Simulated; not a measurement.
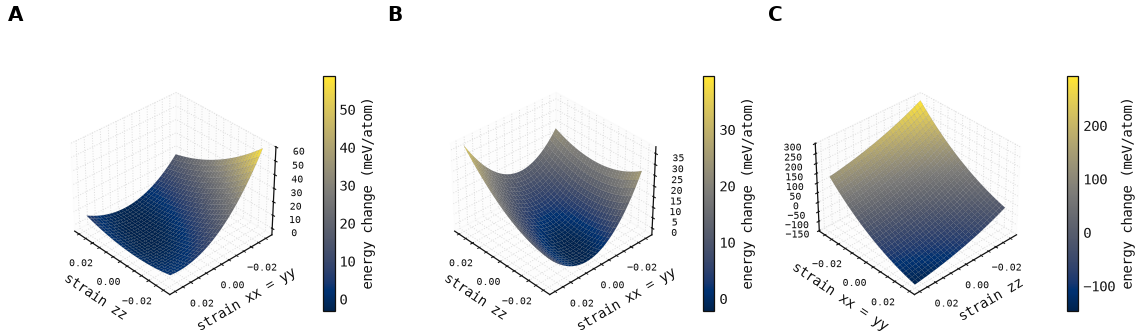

Each panel shows the map of the energy change over strain zz and strain xx = yy for one of these solids: PbF₂, Fm-3m (No. 225), 17.5 Å³/atom; Sc, P6_3/mmc (No. 194), 25.0 Å³/atom; TaF₃, Pm-3m (No. 221), 14.8 Å³/atom.

How it was computed, with an electronic-structure code: biaxial strain in the xy plane and strain along z of a crystal, fractional coordinates fixed, by plane-wave density functional theory with PAW datasets, free energies less that of the undisturbed cell, pressure positive in compression. Level: PBE, no spin polarisation.

Match the panels to the solids.

Answer. A is PbF₂ (energy change from −3.14 meV/atom to 58.82 meV/atom); B is Sc (energy change from −2.20 meV/atom to 39.51 meV/atom); C is TaF₃ (energy change from −147 meV/atom to 293 meV/atom).

For PbF₂, limits of the calculation: reference crystal is not relaxed.

For Sc, limits of the calculation: reference crystal is not relaxed.

For TaF₃, limits of the calculation: reference crystal is not relaxed.

Run times: 74 of the runs behind this (PBE single point; inputs of 2 to 4 atoms) took 1.3 to 20 s of wall time each (median 6.7 s), on one thread of Arm Neoverse V1 or Arm Neoverse V2. The hosts were shared, and the program was a development build.
